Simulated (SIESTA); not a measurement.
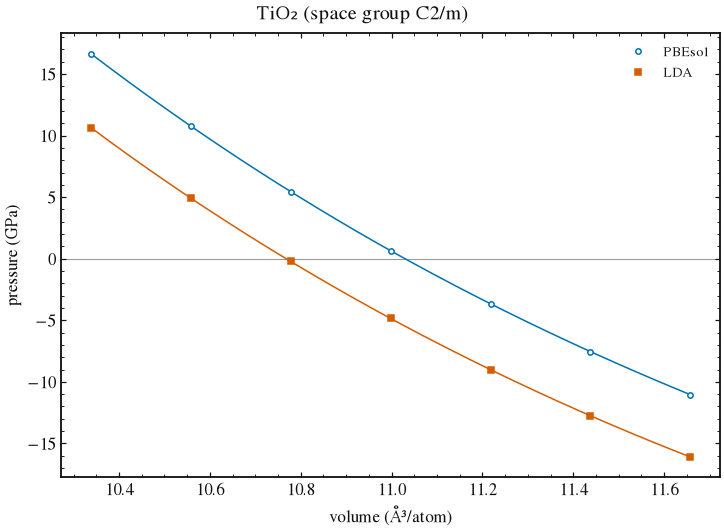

Caption: Pressure against volume, with one curve for each functional, for TiO₂ (space group C2/m).

The fitted equilibrium volumes, smallest first, are LDA 10.768, PBEsol 11.030 Å³/atom. The fitted bulk moduli, smallest first, are PBEsol 224.2, LDA 239.9 GPa. For PBEsol, the pressure falls from 16.65 GPa at volume 10.34 Å³/atom to −11.04 GPa at 11.66 Å³/atom, and changes sign near 11.03 Å³/atom. For LDA, the pressure falls from 10.65 GPa at volume 10.34 Å³/atom to −16.10 GPa at 11.66 Å³/atom, and changes sign near 10.77 Å³/atom.

Calculation (SIESTA 5.4.2): DFT in numerical atomic orbitals with pseudopotentials, no spin polarisation; energies at scaled volumes of the given cell, shape and fractions fixed, counted from the fit's minimum, third-order Birch-Murnaghan fit. All runs: no spin polarisation.

- k mesh: 7×4×3
- occupations: Fermi–Dirac
- smearing width: 0.05 eV
- potentials: PseudoDojo 0.4 standard, converted to PSML, two zetas on semicore shells

Caveats: mulliken charges of long orbitals; the atomic fractions, and in a volume scan the shape, are frozen while scaling, which makes layered, chain and framework solids too stiff.

Wall time of the runs with 9 atoms in the input: LDA single point (7 runs), 2.2 to 2.4 min each; PBEsol single point (7 runs), 2.5 to 2.8 min each; LDA equation of state, 16 min; PBEsol equation of state, 18 min. They ran on one thread of Arm Neoverse V1. The times give a sense of scale, and aren't a controlled comparison. The hosts were shared with other jobs.
